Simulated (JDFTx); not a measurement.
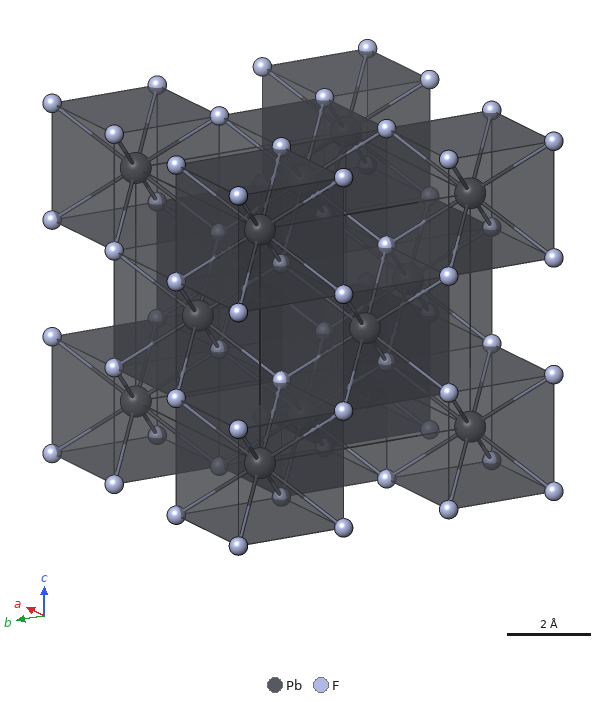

**Figure 1.** The starting structure (polyhedral view of the cell 4 times as large as that of the calculation, set on its symmetry axes, seen at an oblique angle; polyhedra are completed across the faces of the cell).

# PbF2: geometry relaxation (part 1 of 2)

System: PbF2 (3 atoms in the cell).
Method: Kohn-Sham DFT of a periodic cell, PBEsol, PseudoDojo-SR-PBEsol-0.4.1-standard, no spin polarisation (JDFTx 1.7.0 (patched build)).

The structure derives from an entry of the Crystallography Open Database.

**The input**
```
lattice Face-Centered Cubic 11.2010114530
coords-type Lattice
ion Pb     0.0000000000     0.0000000000     0.0000000000 1
ion F      0.7500000000     0.7500000000     0.7500000000 1
ion F      0.2500000000     0.2500000000     0.2500000000 1

ion-species pseudo/Pb.upf
ion-species pseudo/F.upf
elec-cutoff 42 336
elec-ex-corr gga-PBEsol
kpoint-folding 8 8 8
elec-smearing Fermi 0.0018374661
elec-n-bands 21
electronic-SCF nIterations 100 energyDiffThreshold 1e-09
electronic-minimize nIterations 30 energyDiffThreshold 1e-7
forces-output-coords Cartesian
lattice-minimize nIterations 40 energyDiffThreshold 1e-6

dump-name run.$VAR
dump End Ecomponents EigStats BandEigs Kpoints Forces Stress ElecDensity Dtot KEdensity
```

Hardware: 2 threads of Intel Xeon @ 2.50GHz (Skylake/Cascade Lake), 128 GiB of memory available, shared host.

Launch command:
```bash
jdftx -c 2 -i PbF2.in -o PbF2.out
```

**Log**
```
*************** JDFTx 1.7.0 (patched build) ***************

Input parsed successfully to the following command list (including defaults):
[... the input with its defaults ...]

---------- Setting up symmetries ----------

Found 48 point-group symmetries of the bravais lattice
Found 48 space-group symmetries with basis
Applied RMS atom displacement 0 bohrs to make symmetries exact.

---------- Initializing the Grid ----------
R =
[            0      5.60051      5.60051  ]
[      5.60051            0      5.60051  ]
[      5.60051      5.60051            0  ]
unit cell volume = 351.327
G =
[  -0.560948   0.560948   0.560948  ]
[   0.560948  -0.560948   0.560948  ]
[   0.560948   0.560948  -0.560948  ]
Minimum fftbox size, Smin = [  68  68  68  ]
Chosen fftbox size, S = [  70  70  70  ]

---------- Initializing tighter grid for wavefunction operations ----------
R =
[            0      5.60051      5.60051  ]
[      5.60051            0      5.60051  ]
[      5.60051      5.60051            0  ]
unit cell volume = 351.327
G =
[  -0.560948   0.560948   0.560948  ]
[   0.560948  -0.560948   0.560948  ]
[   0.560948   0.560948  -0.560948  ]
Minimum fftbox size, Smin = [  48  48  48  ]
Chosen fftbox size, S = [  48  48  48  ]

---------- Exchange Correlation functional ----------
Initalized PBEsol GGA exchange.
Initalized PBEsol GGA correlation.

---------- Setting up pseudopotentials ----------
Width of ionic core gaussian charges (only for fluid interactions / plotting) set to 0

Reading pseudopotential file 'pseudo/Pb.upf':
  'Pb' pseudopotential, 'PBESOL' functional
  Generated using ONCVPSP code by D. R. Hamann
  14 valence electrons, 3 orbitals, 6 projectors, 1001 radial grid points, with lMax = 2
    5D    l: 2   occupation: 10.0   eigenvalue: -0.777665
    6S    l: 0   occupation:  2.0   eigenvalue: -0.444510
    6P    l: 1   occupation:  2.0   eigenvalue: -0.129233
  Core radius for overlap checks: 2.30 bohrs.

Reading pseudopotential file 'pseudo/F.upf':
  'F' pseudopotential, 'PBESOL' functional
  Generated using ONCVPSP code by D. R. Hamann
  7 valence electrons, 2 orbitals, 5 projectors, 832 radial grid points, with lMax = 2
    2S    l: 0   occupation:  2.0   eigenvalue: -1.092210
    2P    l: 1   occupation:  5.0   eigenvalue: -0.406148
  Core radius for overlap checks: 1.56 bohrs.

Initialized 2 species with 3 total atoms.

Folded 1 k-points by 8x8x8 to 512 k-points.

---------- Setting up k-points, bands, fillings ----------
Reduced to 29 k-points under symmetry.
Computing the number of bands and number of electrons
Calculating initial fillings.
nElectrons:  28.000000   nBands: 21   nStates: 29

----- Setting up reduced wavefunction bases (one per k-point) -----
average nbasis = 4567.561 , ideal nbasis = 4567.512

---------- Setting up ewald sum ----------
Optimum gaussian width for ewald sums = 2.377438 bohr.
Real space sum over 1331 unit cells with max indices [  5  5  5  ]
Reciprocal space sum over 3375 terms with max indices [  7  7  7  ]

---------- Allocating electronic variables ----------
Initializing wave functions:  linear combination of atomic orbitals
Note: number of bands (21) exceeds available atomic orbitals (17)
Pb pseudo-atom occupations:   s ( 2 )  p ( 2 )  d ( 10 )
F pseudo-atom occupations:   s ( 2 )  p ( 5 )
	FillingsUpdate:  mu: +0.369942124  nElectrons: 28.000000
LCAOMinimize: Iter:   0  F: -108.2394506065359820  |grad|_K:  5.628e-03  alpha:  1.000e+00
	FillingsUpdate:  mu: +0.325929785  nElectrons: 28.000000
LCAOMinimize: Iter:   1  F: -108.3312006948192732  |grad|_K:  2.889e-03  alpha:  2.694e-01  linmin: -3.524e-01  cgtest:  8.473e-01
LCAOMinimize: Encountered beta<0, resetting CG.
[... 12 lines of inner loops ...]
	FillingsUpdate:  mu: +0.300000000  nElectrons: 28.000000
LCAOMinimize: Iter:   6  F: -108.3553103611500035  |grad|_K:  1.068e-07  alpha:  4.598e-01  linmin: -3.632e-03  cgtest:  3.607e-02
LCAOMinimize: Encountered beta<0, resetting CG.
LCAOMinimize: Converged (|Delta F|<1.000000e-06 for 2 iters).

--------- Lattice Minimization ---------

-------- Electronic minimization -----------
Will mix electronic density at each iteration.
	FillingsUpdate:  mu: +0.300000000  nElectrons: 28.000000
	FillingsUpdate:  mu: +0.292023146  nElectrons: 28.000000
SCF: Cycle:  0   F: -108.385414071934179   dF: -3.010e-02   |Residual|: 1.788e-01   |deigs|: 1.017e-01
	FillingsUpdate:  mu: +0.290576374  nElectrons: 28.000000
SCF: Cycle:  1   F: -108.408794807627132   dF: -2.338e-02   |Residual|: 2.734e-02   |deigs|: 2.554e-02
	FillingsUpdate:  mu: +0.291430140  nElectrons: 28.000000
SCF: Cycle:  2   F: -108.409734945677812   dF: -9.401e-04   |Residual|: 7.643e-03   |deigs|: 4.655e-03
	FillingsUpdate:  mu: +0.292328509  nElectrons: 28.000000
SCF: Cycle:  3   F: -108.409746017408878   dF: -1.107e-05   |Residual|: 3.717e-03   |deigs|: 1.422e-03
	FillingsUpdate:  mu: +0.292661505  nElectrons: 28.000000
SCF: Cycle:  4   F: -108.409753369010687   dF: -7.352e-06   |Residual|: 1.511e-03   |deigs|: 5.192e-04
	FillingsUpdate:  mu: +0.292821350  nElectrons: 28.000000
SCF: Cycle:  5   F: -108.409755300920679   dF: -1.932e-06   |Residual|: 1.951e-04   |deigs|: 3.587e-04
	FillingsUpdate:  mu: +0.292848261  nElectrons: 28.000000
SCF: Cycle:  6   F: -108.409755353498980   dF: -5.258e-08   |Residual|: 3.474e-04   |deigs|: 9.505e-05
	FillingsUpdate:  mu: +0.292851142  nElectrons: 28.000000
SCF: Cycle:  7   F: -108.409755449041242   dF: -9.554e-08   |Residual|: 7.414e-05   |deigs|: 5.220e-05
	FillingsUpdate:  mu: +0.292846596  nElectrons: 28.000000
SCF: Cycle:  8   F: -108.409755456359278   dF: -7.318e-09   |Residual|: 8.913e-06   |deigs|: 2.868e-05
	FillingsUpdate:  mu: +0.292846554  nElectrons: 28.000000
SCF: Cycle:  9   F: -108.409755457155669   dF: -7.964e-10   |Residual|: 4.571e-06   |deigs|: 1.997e-05
	FillingsUpdate:  mu: +0.292846575  nElectrons: 28.000000
SCF: Cycle: 10   F: -108.409755457333802   dF: -1.781e-10   |Residual|: 6.832e-06   |deigs|: 1.746e-05
SCF: Converged (|Delta E|<1.000000e-09 for 2 iters).

Setting wave functions to eigenvectors of Hamiltonian
# Lattice vectors:
R =
[            0      5.60051      5.60051  ]
[      5.60051            0      5.60051  ]
[      5.60051      5.60051            0  ]
unit cell volume = 351.327

# Strain tensor in Cartesian coordinates:
[            0            0            0  ]
[            0            0            0  ]
[            0            0            0  ]

# Stress tensor in Cartesian coordinates [Eh/a0^3]:
[  3.53618e-05            0            0  ]
[            0  3.53618e-05            0  ]
[            0            0  3.53618e-05  ]

# Ionic positions in lattice coordinates:
ion Pb   0.000000000000000   0.000000000000000   0.000000000000000 1
ion F   0.750000000000000   0.750000000000000   0.750000000000000 1
ion F   0.250000000000000   0.250000000000000   0.250000000000000 1

# Forces in Cartesian coordinates:
force Pb   0.000000000000000   0.000000000000000  -0.000000000000000 1
force F   0.000000000000000   0.000000000000000   0.000000000000000 1
force F  -0.000000000000000  -0.000000000000000   0.000000000000000 1

# Energy components:
   Eewald =      -78.9706438645614242
       EH =       29.1181963454920449
     Eloc =      -86.1432529678132539
      Enl =      -19.6188480073820379
      Exc =      -30.6478135571357981
 Exc_core =       11.0635077970366051
       KE =       66.7890987970300785
-------------------------------------
     Etot =     -108.4097554573338016
       TS =        0.0000000000000001
-------------------------------------
        F =     -108.4097554573338016

LatticeMinimize: Iter:   0  F: -108.409755457333802  |grad|_K:  3.050e-03

#--- Lowdin population analysis ---
# oxidation-state Pb +1.101
# oxidation-state F -0.515 -0.515

-------- Electronic minimization -----------
Will mix electronic density at each iteration.
	FillingsUpdate:  mu: +0.292846575  nElectrons: 28.000000
	FillingsUpdate:  mu: +0.293275192  nElectrons: 28.000000
SCF: Cycle:  0   F: -108.409764414426817   dF: -8.301e-08   |Residual|: 2.802e-04   |deigs|: 1.682e-05
	FillingsUpdate:  mu: +0.293275806  nElectrons: 28.000000
SCF: Cycle:  1   F: -108.409764485742969   dF: -7.132e-08   |Residual|: 4.370e-05   |deigs|: 4.457e-05
	FillingsUpdate:  mu: +0.293274163  nElectrons: 28.000000
SCF: Cycle:  2   F: -108.409764487582791   dF: -1.840e-09   |Residual|: 1.680e-05   |deigs|: 1.235e-05
	FillingsUpdate:  mu: +0.293272749  nElectrons: 28.000000
SCF: Cycle:  3   F: -108.409764487804480   dF: -2.217e-10   |Residual|: 4.766e-06   |deigs|: 9.121e-06
	FillingsUpdate:  mu: +0.293272131  nElectrons: 28.000000
SCF: Cycle:  4   F: -108.409764487834153   dF: -2.967e-11   |Residual|: 1.784e-06   |deigs|: 7.608e-06
SCF: Converged (|Delta E|<1.000000e-09 for 2 iters).

Setting wave functions to eigenvectors of Hamiltonian
LatticeMinimize: 	Wolfe criterion not satisfied: alpha: 1  (E-E0)/|gdotd0|: -0.971045  gdotd/gdotd0: 0.94406 (taking cubic step)

-------- Electronic minimization -----------
Will mix electronic density at each iteration.
	FillingsUpdate:  mu: +0.293272131  nElectrons: 28.000000
	FillingsUpdate:  mu: +0.294129754  nElectrons: 28.000000
SCF: Cycle:  0   F: -108.409780760469971   dF: -3.142e-07   |Residual|: 5.821e-04   |deigs|: 6.980e-06
	FillingsUpdate:  mu: +0.294131449  nElectrons: 28.000000
SCF: Cycle:  1   F: -108.409781069353159   dF: -3.089e-07   |Residual|: 8.795e-05   |deigs|: 8.786e-05
	FillingsUpdate:  mu: +0.294128184  nElectrons: 28.000000
SCF: Cycle:  2   F: -108.409781077034651   dF: -7.681e-09   |Residual|: 3.403e-05   |deigs|: 1.319e-05
	FillingsUpdate:  mu: +0.294125299  nElectrons: 28.000000
SCF: Cycle:  3   F: -108.409781077949205   dF: -9.146e-10   |Residual|: 9.671e-06   |deigs|: 8.167e-06
	FillingsUpdate:  mu: +0.294124048  nElectrons: 28.000000
SCF: Cycle:  4   F: -108.409781078068022   dF: -1.188e-10   |Residual|: 3.765e-06   |deigs|: 4.323e-06
SCF: Converged (|Delta E|<1.000000e-09 for 2 iters).

Setting wave functions to eigenvectors of Hamiltonian
# Lattice vectors:
R =
[            0      5.59631      5.59631  ]
[      5.59631            0      5.59631  ]
[      5.59631      5.59631            0  ]
unit cell volume = 350.539

# Strain tensor in Cartesian coordinates:
[ -0.000748435            0            0  ]
[            0 -0.000748435            0  ]
[            0            0 -0.000748435  ]

# Stress tensor in Cartesian coordinates [Eh/a0^3]:
[  2.96922e-05            0            0  ]
[            0  2.96922e-05            0  ]
[            0            0  2.96922e-05  ]

# Ionic positions in lattice coordinates:
ion Pb   0.000000000000000   0.000000000000000  -0.000000000000000 1
ion F   0.750000000000000   0.750000000000000   0.750000000000000 1
ion F   0.250000000000000   0.250000000000000   0.250000000000000 1

# Forces in Cartesian coordinates:
force Pb  -0.000000000000000   0.000000000000000   0.000000000000000 1
force F   0.000000000000000   0.000000000000000  -0.000000000000000 1
force F   0.000000000000000  -0.000000000000000  -0.000000000000000 1

# Energy components:
   Eewald =      -79.0297925202234381
       EH =       29.0859311354600578
     Eloc =      -86.0539563936589360
      Enl =      -19.6187639479595752
      Exc =      -30.6491173508750201
 Exc_core =       11.0635078416870574
       KE =       66.7924101575018199
-------------------------------------
     Etot =     -108.4097810780680220
       TS =        0.0000000000000001
-------------------------------------
        F =     -108.4097810780680220

LatticeMinimize: Iter:   1  F: -108.409781078068022  |grad|_K:  2.555e-03  alpha:  3.000e+00  linmin: -1.000e+00

#--- Lowdin population analysis ---
# oxidation-state Pb +1.100
# oxidation-state F -0.515 -0.515
```
